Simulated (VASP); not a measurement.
**A series of single points on Te**

System: Te (P3₁21, 3 atoms in the cell).
Method: Kohn-Sham DFT of a periodic cell, PBEsol, VASP PAW PBE potentials, recommended, no spin polarisation (VASP 6.6.1).

The 7 runs differ only in the geometry, by an even scaling of the cell at fixed fractional positions. The structure derives from an entry of the Crystallography Open Database.

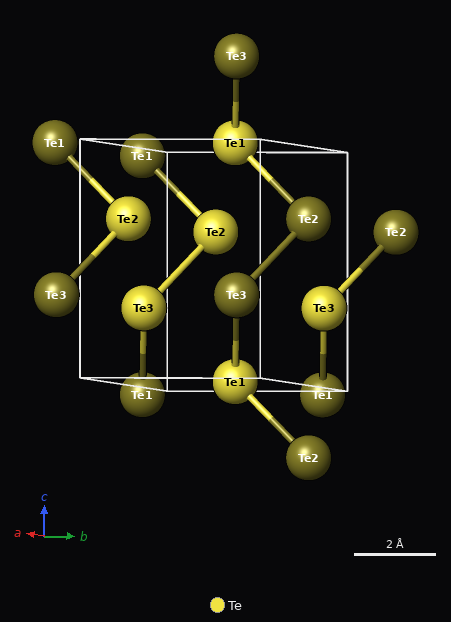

Figure 1. The structure of run 4 (ball-and-stick view of the cell of the calculation, seen at an oblique angle; neighbours outside the cell are drawn fainter; atoms are numbered from 1 in the order of the input).

**INCAR of run 4**
```
PREC     = Accurate       # precision mode
ENCUT    = 520            # plane-wave cutoff, eV
EDIFF    = 1E-7           # SCF threshold, eV
ISMEAR   = -1             # smearing method
SIGMA    = 0.05           # smearing width, eV
LREAL    = F              # projectors in reciprocal space
LASPH    = T              # aspherical terms in the spheres
NELM     = 80             # most SCF steps
ALGO     = Normal         # electronic algorithm
ISIF     = 2              # what is computed and relaxed
LWAVE    = F              # write WAVECAR
LCHARG   = T              # write CHGCAR
GGA      = PS             # functional
LELF     = T              # ELF
LVHAR    = T            
NBANDS   = 16             # bands
```

**KPOINTS of run 4**
```
Automatic mesh
0
Gamma
  7 7 5
```

**POSCAR of run 4**
```
Te
1.0
    4.4540000000      0.0000000000      0.0000000000
   -2.2270000000      3.8572771485      0.0000000000
    0.0000000000      0.0000000000      5.9240000000
Te
3
Direct
    0.7310000000      0.7310000000      0.0000000000
    0.0000000000      0.2690000000      0.6666666667
    0.2690000000      0.0000000000      0.3333333333
```

Command:
```bash
cat potpaw_PBE.64/Te/POTCAR > POTCAR
mpirun -np 1 vasp_std > vasp.out
```

Run 5 has the same physical settings and fractional positions; its lattice vectors (Å) are:
```
   4.483498    0.000000    0.000000
  -2.241749    3.882823    0.000000
   0.000000    0.000000    5.963233
```

**Results, with one run withheld**

| run | volume per atom (Å³) | free energy per atom, from the lowest run given (meV) | pressure (GPa) | gap on the mesh (eV) |
| --- | --- | --- | --- | --- |
| 1 | 31.890 | 11.06 | 2.56 | 0.57 |
| 2 | 32.568 | 2.98 | 1.28 | 0.57 |
| 3 | 33.247 | 0.00 | 0.14 | 0.58 |
| 4 | 33.925 | 1.58 | −0.87 | 0.59 |
| 5 | 34.604 | ? | ? | ? |
| 6 | 35.282 | 16.45 | −2.58 | 0.60 |
| 7 | 35.961 | 28.91 | −3.29 | 0.60 |

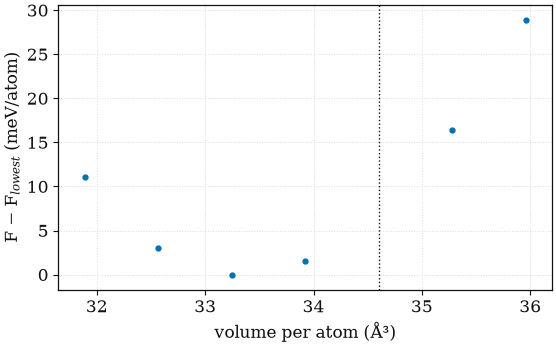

Figure 2. Free energy per atom of the runs given; the dotted line marks run 5.

Fit the runs given and predict run 5.

A cubic polynomial in V^(−2/3) (the Birch–Murnaghan form), fitted to the 6 runs given, misses them by under 0.01 meV per atom. With x = V^(−2/3) − 0.09573 Å⁻², it reads F = 0.81312 − 2102.1 x + 1.2928e+06 x² + 4.8422e+06 x³ (meV per atom). At run 5 it gives 7.22 meV per atom, and the run itself gives 7.21. The slope of the fit gives a pressure −dF/dV of −1.77 GPa there, and the run prints −1.77 GPa. The fit has its minimum at 33.338 Å³ per atom, where V d²F/dV² gives 51.9 GPa. Cell shape and fractional positions are held, so this is the stiffness under even scaling; the relaxed bulk modulus wasn't computed and can be far lower in a crystal of layers, chains or molecules like this one. The gap on the mesh goes, without turning, from 0.57 eV in run 1 to 0.60 eV in run 7; run 5 has 0.59 eV. These are gaps of this functional on this mesh, which can miss the band edges; they aren't the measured gap.

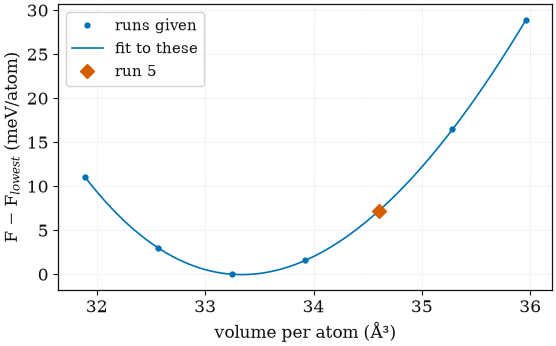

Figure 3. The fit and the withheld run.

**OSZICAR and lines of OUTCAR (run 5)**
```
N       E                     dE             d eps       ncg     rms          rms(c)
DAV:   1     0.719140273322E+02    0.71914E+02   -0.64683E+03  1024   0.899E+02
DAV:   2    -0.583316765218E+01   -0.77747E+02   -0.73922E+02  1368   0.134E+02
DAV:   3    -0.104812682289E+02   -0.46481E+01   -0.46275E+01  1216   0.372E+01
DAV:   4    -0.105647188689E+02   -0.83451E-01   -0.83443E-01  1608   0.573E+00
DAV:   5    -0.105655498345E+02   -0.83097E-03   -0.83096E-03  1328   0.502E-01    0.121E+01
DAV:   6    -0.105390893546E+02    0.26460E-01   -0.16920E-02  1312   0.735E-01    0.768E+00
DAV:   7    -0.105301558417E+02    0.89335E-02   -0.38147E-02  1184   0.109E+00    0.291E-01
DAV:   8    -0.105294183984E+02    0.73744E-03   -0.66277E-03  1184   0.442E-01    0.133E-01
DAV:   9    -0.105294380204E+02   -0.19622E-04   -0.18100E-04  1512   0.883E-02    0.803E-02
DAV:  10    -0.105294411802E+02   -0.31597E-05   -0.19024E-05  1536   0.263E-02    0.881E-03
DAV:  11    -0.105294395325E+02    0.16476E-05   -0.43986E-06  1280   0.119E-02    0.296E-03
DAV:  12    -0.105294396675E+02   -0.13501E-06   -0.37091E-07  1456   0.349E-03    0.178E-03
DAV:  13    -0.105294396263E+02    0.41248E-07   -0.38748E-08   952   0.123E-03
   1 F= -.10529440E+02 E0= -.10529380E+02  d E =-.118914E-03
[... from OUTCAR:]
  free energy    TOTEN  =       -10.52943963 eV
  energy without entropy =      -10.52932071  energy(sigma->0) =      -10.52938017
 E-fermi :   5.7383     XC(G=0):  -9.1448     alpha+bet :-10.3589
  free  energy   TOTEN  =       -10.5294396263 eV
  energy  without entropy=      -10.5293207127  energy(sigma->0) =      -10.52938017
```

Wall-clock times with 3 atoms in the input: PBEsol equation of state (6 runs), 34 to 40 s each; PBEsol single point, 42 s. They ran on one MPI rank of Intel Xeon Platinum 8488C (Sapphire Rapids). This isn't a like-for-like benchmark. The hosts were shared with other jobs, which can slow a run.
